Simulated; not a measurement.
## Nudged elastic band, with input and output: Be14BC8 (part 3 of 3)

The same run, continued: Be14BC8 (defect cell, 23 atoms in the cell); DFT PBE, scalar-relativistic, plane waves, PAW, no spin polarisation; cutoff 420 eV, 3×3×3 k-mesh, Gaussian smearing of 0.02 eV. The structure derives from a Materials Project entry. It belongs to a series of runs on one base structure; here: climbing-image band for the jump of B by 1.84 A.

Geometry of the input (Å; fractional positions):
```
0.0000  4.3284  -4.3284
4.3284  4.3284  0.0000
4.3284  0.0000  -4.3284
B  0.1437  0.1063  0.1437
Be 0.1282  0.6218  0.1282
Be 0.6080  0.1123  0.1438
Be 0.6080  0.6359  0.1438
Be 0.1438  0.1123  0.6080
Be 0.1438  0.6359  0.6080
Be 0.6234  0.1266  0.6234
Be 0.6101  0.6399  0.6101
Be 0.3776  0.3724  0.3776
Be 0.8692  0.3761  0.3781
Be 0.8692  0.8766  0.3781
Be 0.3781  0.3761  0.8692
Be 0.3781  0.8766  0.8692
Be 0.8722  0.3778  0.8722
Be 0.8724  0.8776  0.8724
C  0.4988  0.5006  0.0000
C  0.4862  0.0080  -0.0023
C  1.0040  0.4900  0.0040
C  1.0040  0.0020  0.0040
C  0.5042  0.4869  0.5042
C  0.5042  0.0046  0.5042
C  1.0000  0.5006  0.4988
C  0.9977  0.0080  0.4862
```

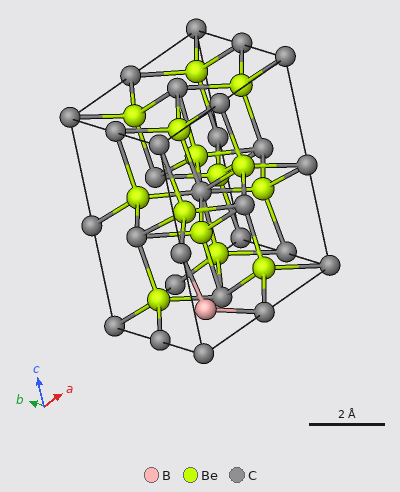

Fig. 1: The structure as given in the input (ball-and-stick view of the cell of the calculation, seen slightly off an axis).

Output, continued
```
  k-point 2: bands = ["-5.7260", "-4.3117", "-3.8363", "-3.1067", "-2.5567", "-2.5269", "-2.4965", "-2.1637", "0.5502", "1.2781", "1.3494", "2.3508", "2.6383", "2.6770", "2.7508", "3.7983", "3.8384", "3.9450", "4.4917", "5.0834", "5.5485", "5.8595", "5.9774", "6.0512", "6.1950", "6.4283", "6.6646", "7.0384", "7.1540", "7.9947", "8.3824", "8.6746", "10.6973", "11.8901", "12.1600", "12.4012", "13.3505", "13.9428", "14.0152", "14.4667", "14.5414", "14.6183", "15.3961", "15.5089", "15.9073", "16.1178", "16.3394", "16.5844", "16.7263", "16.9136", "16.9832", "17.4881", "17.6335", "17.7389", "18.1587"]
  k-point 13: bands = ["-5.2597", "-4.5990", "-4.2475", "-3.3483", "-3.1669", "-2.4094", "-2.2248", "-1.9697", "1.2097", "1.7541", "1.9727", "2.3412", "2.9420", "3.1599", "3.5092", "3.6819", "4.0620", "4.2070", "4.4343", "4.5408", "4.7857", "5.0668", "5.2151", "5.8178", "5.9683", "6.0947", "6.2445", "6.4990", "6.8188", "7.2149", "7.3925", "8.4488", "11.5402", "12.4932", "13.4392", "13.7298", "14.1229", "14.3886", "14.7606", "14.8723", "15.4135", "15.5238", "15.7878", "16.1090", "16.2131", "16.3065", "16.5037", "16.7019", "16.7514", "16.8169", "17.1128", "17.5052", "17.5783", "17.8273", "18.0864"]
this run last wrote the band of iteration 6 to [file]
--- NEB band (5 images, 6 band iterations, 123 SCF iterations) ---
  forward barrier  = 0.236815 eV
  backward barrier = 0.236835 eV
  lagrangian_above_aufbau_ev (what the smearing adds, to first order; not taken off the barriers): saddle image -0.000863 eV, end points -0.002534 and -0.002450 eV
  climbing image's point = of an order that was not read
  energies are F+E_penalty+E_count in eV, relative to image 0
  image     s (Å)  Δ vs image 0  max|band force component| (eV/Å)
      0    0.0000      0.000000                                 —
      1    0.5441      0.203826                          2.674e-2
  *   2    1.0882      0.236815                          7.654e-3
      3    1.5099      0.159658                          1.685e-2
      4    1.9315     -0.000021                                 —
  climbing-image geometry (image 2):
  cell:  # Å, volume = 162.1850 Å³
    - [0.0, 4.3283951478, -4.3283951478]
    - [4.3283951478, 4.3283951478, 0.0]
    - [4.3283951478, 0.0, -4.3283951478]
  atoms:
    - { symbol: B, position: [0.26337199056435256, -0.013371992648265496, 0.26337199214387397] }
    - { symbol: Be, position: [0.12359227446723227, 0.6264077177311506, 0.12359227616844722] }
    - { symbol: Be, position: [0.6234558034729503, 0.11848083561801043, 0.13536273914991676] }
    - { symbol: Be, position: [0.6234558011573688, 0.6227006251922065, 0.1353627477560777] }
    - { symbol: Be, position: [0.13536273640081228, 0.11848083961043576, 0.6234558075091108] }
    - { symbol: Be, position: [0.13536274515606517, 0.6227006256570156, 0.6234558032008752] }
    - { symbol: Be, position: [0.6229449373384847, 0.12705506423594803, 0.6229449390424356] }
    - { symbol: Be, position: [0.6196513058029606, 0.6303486962893352, 0.6196513030652152] }
    - { symbol: Be, position: [0.3744224215399819, 0.37557758434030425, 0.37442241645420477] }
    - { symbol: Be, position: [0.878148699249861, 0.37717672353132414, 0.36015482682249417] }
    - { symbol: Be, position: [0.8781486991316774, 0.8845197450201375, 0.3601548258104519] }
    - { symbol: Be, position: [0.36015482919417857, 0.3771767231208657, 0.8781486986960823] }
    - { symbol: Be, position: [0.3601548287419042, 0.884519740448174, 0.8781486950766145] }
    - { symbol: Be, position: [0.8811782868784015, 0.3688217126625637, 0.8811782859435915] }
    - { symbol: Be, position: [0.875385718044723, 0.8746142833543679, 0.8753857168734772] }
    - { symbol: C, position: [0.4978018189343661, 0.5005998522362312, 0.0009984836091385119] }
    - { symbol: C, position: [0.49314860923954706, -2.0850824751506014e-5, 0.00689308657761456] }
    - { symbol: C, position: [0.9914522317118504, 0.519227213993368, -0.008547768144962498] }
    - { symbol: C, position: [0.99145223540547, -0.0021316658483473416, -0.00854776459891382] }
    - { symbol: C, position: [0.5067312283919854, 0.483310389601579, 0.5067312277924751] }
    - { symbol: C, position: [0.5067312307953886, 0.0032271382660555847, 0.5067312311671106] }
    - { symbol: C, position: [1.0009984826200968, 0.5005998516598794, 0.49780182002661133] }
    - { symbol: C, position: [1.0068930857103426, -2.085324758771545e-5, 0.49314860980805697] }
```

The last band as extended XYZ (Å, eV, eV/Å)
```
23
Lattice="0.0000 4.3284 -4.3284 4.3284 4.3284 0.0000 4.3284 0.0000 -4.3284" Properties=species:S:1:pos:R:3:forces:R:3 image=0 energy=-3464.47407
B     1.0821    1.0821   -1.2438    0.0000   0.0000   0.0014
Be    3.2463    3.2463   -1.1101    0.0000   0.0000  -0.0067
Be    1.1087    3.1177   -3.2542    0.0049   0.0025  -0.0121
Be    3.3749    5.3839   -3.2542   -0.0026  -0.0049  -0.0121
Be    3.1177    1.1087   -3.2542    0.0026   0.0049  -0.0121
Be    5.3839    3.3749   -3.2542   -0.0049  -0.0026  -0.0121
Be    3.2463    3.2463   -5.3970    0.0000   0.0000   0.0089
Be    5.4105    5.4105   -5.2814    0.0000   0.0000   0.0027
Be    3.2463    3.2463   -3.2691    0.0000   0.0000   0.0102
Be    3.2646    5.3901   -5.3986    0.0148   0.0000   0.0027
Be    5.4309    7.5564   -5.3986    0.0000  -0.0148   0.0027
Be    5.3901    3.2646   -5.3986    0.0000   0.0148   0.0027
Be    7.5564    5.4309   -5.3986   -0.0148   0.0000   0.0027
Be    5.4105    5.4105   -7.5507    0.0000   0.0000   0.0113
Be    7.5747    7.5747   -7.5520    0.0000   0.0000  -0.0173
C     2.1670    4.3256   -2.1590   -0.0027   0.0027  -0.0058
C     0.0249    2.1393   -2.0947    0.0025  -0.0025   0.0025
C     2.1384    6.4668   -4.3629    0.0026   0.0026   0.0132
C     0.0258    4.3542   -4.3629   -0.0026  -0.0026   0.0132
C     4.2900    4.2900   -4.3650    0.0098   0.0098   0.0035
C     2.2026    2.2026   -4.3650   -0.0098  -0.0098   0.0035
C     4.3256    6.4954   -6.4874    0.0027  -0.0027  -0.0058
C     2.1393    4.3533   -6.4231   -0.0025   0.0025   0.0025
23
Lattice="0.0000 4.3284 -4.3284 4.3284 4.3284 0.0000 4.3284 0.0000 -4.3284" Properties=species:S:1:pos:R:3:forces:R:3 image=1 energy=-3464.27025
B     1.0821    1.0821   -1.7475    0.0000   0.0000   0.2603
Be    3.2463    3.2463   -1.0851    0.0000   0.0000  -0.0262
Be    1.1088    3.1724   -3.2808    0.0016  -0.0271  -0.0095
Be    3.3202    5.3838   -3.2808    0.0271  -0.0016  -0.0095
Be    3.1724    1.1088   -3.2808   -0.0271   0.0016  -0.0095
Be    5.3838    3.3202   -3.2808   -0.0016   0.0271  -0.0095
Be    3.2463    3.2463   -5.3984    0.0000   0.0000  -0.0200
Be    5.4105    5.4105   -5.3239    0.0000   0.0000   0.0088
Be    3.2463    3.2463   -3.2478    0.0000   0.0000  -0.0318
Be    3.2349    5.4128   -5.3703    0.0259  -0.0139  -0.0281
Be    5.4082    7.5861   -5.3703    0.0139  -0.0259  -0.0281
Be    5.4128    3.2349   -5.3703   -0.0139   0.0259  -0.0281
Be    7.5861    5.4082   -5.3703   -0.0259   0.0139  -0.0281
Be    5.4105    5.4105   -7.5897    0.0000   0.0000   0.0010
Be    7.5747    7.5747   -7.5834    0.0000   0.0000  -0.0417
C     2.1687    4.3239   -2.1557   -0.0005   0.0005  -0.0092
C     0.0304    2.1338   -2.1416   -0.0130   0.0130   0.0216
C     2.1894    6.5178   -4.2906   -0.0040  -0.0040  -0.0167
C    -0.0252    4.3032   -4.2906    0.0040   0.0040  -0.0167
C     4.2829    4.2829   -4.3816    0.0080   0.0080   0.0044
C     2.2097    2.2097   -4.3816   -0.0080  -0.0080   0.0044
C     4.3239    6.4971   -6.4841    0.0005  -0.0005  -0.0092
C     2.1338    4.3588   -6.4700    0.0130  -0.0130   0.0216
23
Lattice="0.0000 4.3284 -4.3284 4.3284 4.3284 0.0000 4.3284 0.0000 -4.3284" Properties=species:S:1:pos:R:3:forces:R:3 image=2 energy=-3464.23726
B     1.0821    1.0821   -2.2800    0.0000   0.0000  -0.0090
Be    3.2463    3.2463   -1.0699    0.0000   0.0000  -0.0030
Be    1.0987    3.2114   -3.2845   -0.0051   0.0042   0.0013
Be    3.2812    5.3939   -3.2845   -0.0042   0.0051   0.0013
Be    3.2114    1.0987   -3.2845    0.0042  -0.0051   0.0013
Be    5.3939    3.2812   -3.2845    0.0051  -0.0042   0.0013
Be    3.2463    3.2463   -5.3927    0.0000   0.0000   0.0051
Be    5.4105    5.4105   -5.3642    0.0000   0.0000   0.0011
Be    3.2463    3.2463   -3.2413    0.0000   0.0000   0.0028
Be    3.1915    5.4335   -5.3599    0.0049  -0.0062   0.0018
Be    5.3874    7.6295   -5.3599    0.0062  -0.0049   0.0018
Be    5.4335    3.1915   -5.3599   -0.0062   0.0049   0.0018
Be    7.6295    5.3874   -5.3599   -0.0049   0.0062   0.0018
Be    5.4105    5.4105   -7.6282    0.0000   0.0000  -0.0008
Be    7.5747    7.5747   -7.5780    0.0000   0.0000  -0.0023
C     2.1711    4.3215   -2.1590    0.0002  -0.0002  -0.0025
C     0.0297    2.1345   -2.1644    0.0020  -0.0020   0.0000
C     2.2104    6.5388   -4.2544    0.0019   0.0019   0.0047
C    -0.0462    4.2822   -4.2544   -0.0019  -0.0019   0.0047
C     4.2853    4.2853   -4.3867    0.0014   0.0014  -0.0053
C     2.2073    2.2073   -4.3867   -0.0014  -0.0014  -0.0053
C     4.3215    6.4995   -6.4874   -0.0002   0.0002  -0.0025
C     2.1345    4.3581   -6.4928   -0.0020   0.0020   0.0000
23
Lattice="0.0000 4.3284 -4.3284 4.3284 4.3284 0.0000 4.3284 0.0000 -4.3284" Properties=species:S:1:pos:R:3:forces:R:3 image=3 energy=-3464.31441
B     1.0821    1.0821   -2.6905    0.0000   0.0000  -0.4013
Be    3.2463    3.2463   -1.0718    0.0000   0.0000   0.0128
Be    1.0789    3.2441   -3.2768   -0.0218   0.0335   0.0309
Be    3.2485    5.4137   -3.2768   -0.0335   0.0218   0.0309
Be    3.2441    1.0789   -3.2768    0.0335  -0.0218   0.0309
Be    5.4137    3.2485   -3.2768    0.0218  -0.0335   0.0309
Be    3.2463    3.2463   -5.3965    0.0000   0.0000   0.0037
Be    5.4105    5.4105   -5.3963    0.0000   0.0000  -0.0103
Be    3.2463    3.2463   -3.2317    0.0000   0.0000   0.0360
Be    3.1620    5.4371   -5.3755   -0.0294   0.0019   0.0083
Be    5.3839    7.6590   -5.3755   -0.0019   0.0294   0.0083
Be    5.4371    3.1620   -5.3755    0.0019  -0.0294   0.0083
Be    7.6590    5.3839   -5.3755    0.0294  -0.0019   0.0083
Be    5.4105    5.4105   -7.6615    0.0000   0.0000  -0.0111
Be    7.5747    7.5747   -7.5806    0.0000   0.0000   0.0188
C     2.1678    4.3248   -2.1674   -0.0040   0.0041   0.0125
C     0.0294    2.1348   -2.1923    0.0052  -0.0052   0.0009
C     2.2073    6.5357   -4.2764    0.0005   0.0005   0.0088
C    -0.0431    4.2853   -4.2764   -0.0005  -0.0005   0.0088
C     4.3123    4.3123   -4.3454    0.0336   0.0336   0.0750
C     2.1803    2.1803   -4.3454   -0.0336  -0.0336   0.0750
C     4.3248    6.4962   -6.4958    0.0041  -0.0040   0.0125
C     2.1348    4.3578   -6.5207   -0.0052   0.0052   0.0009
23
Lattice="0.0000 4.3284 -4.3284 4.3284 4.3284 0.0000 4.3284 0.0000 -4.3284" Properties=species:S:1:pos:R:3:forces:R:3 image=4 energy=-3464.47409
B     1.0821    1.0821   -3.0834    0.0000   0.0000  -0.0045
Be    3.2463    3.2463   -1.0594    0.0000   0.0000  -0.0092
Be    1.0618    3.2646   -3.2585   -0.0004   0.0149  -0.0012
Be    3.2280    5.4308   -3.2585   -0.0149   0.0004  -0.0012
Be    3.2646    1.0618   -3.2585    0.0149  -0.0004  -0.0012
Be    5.4308    3.2280   -3.2585    0.0004  -0.0149  -0.0012
Be    3.2463    3.2463   -5.4330    0.0000   0.0000   0.0173
Be    5.4105    5.4105   -5.4346    0.0000   0.0000  -0.0085
Be    3.2463    3.2463   -3.2180    0.0000   0.0000   0.0041
Be    3.1181    5.4370   -5.4025    0.0009   0.0055   0.0110
Be    5.3840    7.7029   -5.4025   -0.0055  -0.0009   0.0111
Be    5.4370    3.1181   -5.4025    0.0055   0.0009   0.0111
Be    7.7029    5.3840   -5.4025   -0.0009  -0.0055   0.0111
Be    5.4105    5.4105   -7.7034    0.0000   0.0000  -0.0048
Be    7.5747    7.5747   -7.5883    0.0000   0.0000  -0.0083
C     2.1669    4.3257   -2.1693   -0.0026   0.0026   0.0053
C     0.0249    2.1393   -2.2338    0.0018  -0.0018  -0.0011
C     2.2024    6.5308   -4.2919   -0.0086  -0.0086  -0.0038
C    -0.0383    4.2901   -4.2919    0.0086   0.0086  -0.0038
C     4.3541    4.3541   -4.2940   -0.0023  -0.0023  -0.0132
C     2.1385    2.1385   -4.2940    0.0023   0.0023  -0.0132
C     4.3257    6.4953   -6.4977    0.0026  -0.0026   0.0053
C     2.1393    4.3533   -6.5622   -0.0018   0.0018  -0.0011
```

Key numbers

```json
{"quantity": "outcome", "value": "converged"}
{"quantity": "highest image above the start", "value": "0.237 eV"}
{"quantity": "highest image above the end", "value": "0.237 eV"}
{"quantity": "electrons treated", "value": "63"}
{"quantity": "wall time", "value": "80 s (CPU time 4.1 min)"}
{"quantity": "peak memory", "value": "0.93 GiB"}
```

Notes

The order of the saddle point was not checked.

Hardware used: 4 threads of Arm Neoverse V1. The host was shared with other jobs. The program was a development build.
